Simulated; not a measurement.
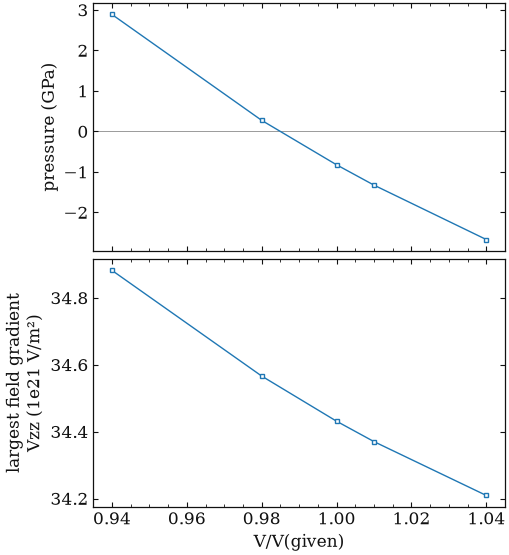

The picture above shows the pressure and largest field gradient Vzz against V/V(given) for LaPb₃, space group Pm-3m (No. 221).

Cell as given: a = 4.906 Å, b = 4.906 Å, c = 4.906 Å, α = 90.00°, β = 90.00°, γ = 90.00°; 4 atoms.

Computed with an electronic-structure code: periodic Kohn-Sham DFT of a crystal at fixed atoms, scaled to the stated factor times the given cell; pressure positive in compression. Level: PBEsol, no spin-orbit coupling.

```json
{"setting": "method", "value": "all-electron PAW"}
{"setting": "relativity", "value": "scalar"}
{"setting": "k mesh", "value": "7×7×7"}
{"setting": "occupations", "value": "Fermi–Dirac"}
{"setting": "smearing width", "value": "0.05 eV"}
{"setting": "nucleus", "value": "Gaussian"}
```

V(given) is 29.52 Å³/atom.

Give the values behind the plot as a table.

| V/V(given) | pressure (GPa) | largest field gradient Vzz (1e21 V/m²) |
| --- | --- | --- |
| 0.94 | 2.887 | 34.882 |
| 0.98 | 0.272 | 34.566 |
| 1.00 | −0.825 | 34.431 |
| 1.01 | −1.327 | 34.370 |
| 1.04 | −2.670 | 34.209 |

Keep in mind: field gradient without spin-orbit coupling on heavy atoms; no gap: field gradients move with the k mesh; no spin-orbit coupling on heavy atoms.

Time and hardware: 5 timed runs behind this (inputs of 4 atoms) needed 14 to 34 s of wall time each (median 15 s), on one thread of Arm Neoverse V1. Launch command: `dft run input.yaml --threads 1 --pin off --max-ram 4096MiB --backend cpu --events-out ev --progress --plain --runs-dir out`. The hosts were shared, so the times are rough. The program was a development build.
